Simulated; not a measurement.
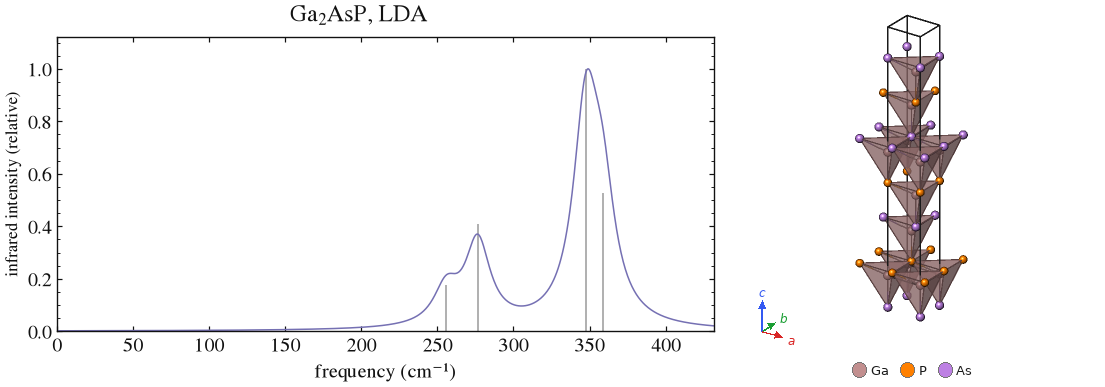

How it was computed, with an electronic-structure code: infrared-active and silent optical phonons at the zone centre of an insulator with atoms at rest in the given cell, intensity summed over the level, zero macroscopic field, imaginary frequencies are negative, field response on a mesh refined by the program; PAW. Level: LDA, no spin polarisation.

```csv
setting,value
wave cutoff,420 eV
k mesh,12×12×12
occupations,fixed
pressure,0 GPa
```

Structure:
```yaml
crystal:
  lattice:
    - [1.94286, 1.12171, 6.34961]
    - [-1.94286, 1.12171, 6.34961]
    - [0.00000, -2.24342, 6.34961]
  atoms:
    - { symbol: Ga, position: [0.99756, 0.99756, 0.99756] }
    - { symbol: Ga, position: [0.50252, 0.50252, 0.50252] }
    - { symbol: P, position: [0.62511, 0.62511, 0.62511] }
    - { symbol: As, position: [0.12480, 0.12480, 0.12480] }
```

Figure. Infrared spectrum of the zone-centre phonons for Ga₂AsP, space group R3m (No. 160). Lines are broadened by Lorentzians of 20 cm⁻¹ full width; the spectrum is scaled to its strongest line. These are zero-field (TO) frequencies; inactive modes don't show. The conventional cell is drawn beside the plot.

The strongest infrared line is at 347.6 cm⁻¹, followed by 358.6 (53 % of it), 276.5 (41 % of it) and 255.8 (18 % of it).

Keep in mind: field response not converged on the k mesh.

Input of the run:
```
crystal:
  lattice:
    - [1.9428603364, 1.1217109381, 6.3496146318]
    - [-1.9428603364, 1.1217109381, 6.3496146318]
    - [0.0, -2.2434218766, 6.3496146317]
  atoms:
    - { symbol: Ga, position: [0.9975633619, 0.9975633619, 0.9975633619] }
    - { symbol: Ga, position: [0.5025237488, 0.5025237488, 0.5025237488] }
    - { symbol: P, position: [0.6251131549, 0.6251131549, 0.6251131549] }
    - { symbol: As, position: [0.1247997244, 0.1247997244, 0.1247997244] }
basis:
  ecutwfc: 420
kpoints:
  mp_grid: { grid: [12, 12, 12] }
hamiltonian:
  xc: lda
scf:
  occupations: { method: fixed }
output:
  eigenvalues: true
phonons:
  method: dfpt
  dielectric: true
  rigid_motions: translations
  eigenvectors: true
```

Run as:
```bash
dft run input.yaml --threads 2 --pin off --max-ram 6144MiB --backend cpu --events-out ev --progress --plain --runs-dir out
```

Run time: the LDA phonon run behind this needed 12 min of wall time on 2 threads of Intel Xeon 6975P-C (Granite Rapids), with a peak memory of 4.2 GiB. The host was shared, so the time is rough. The program was a development build.
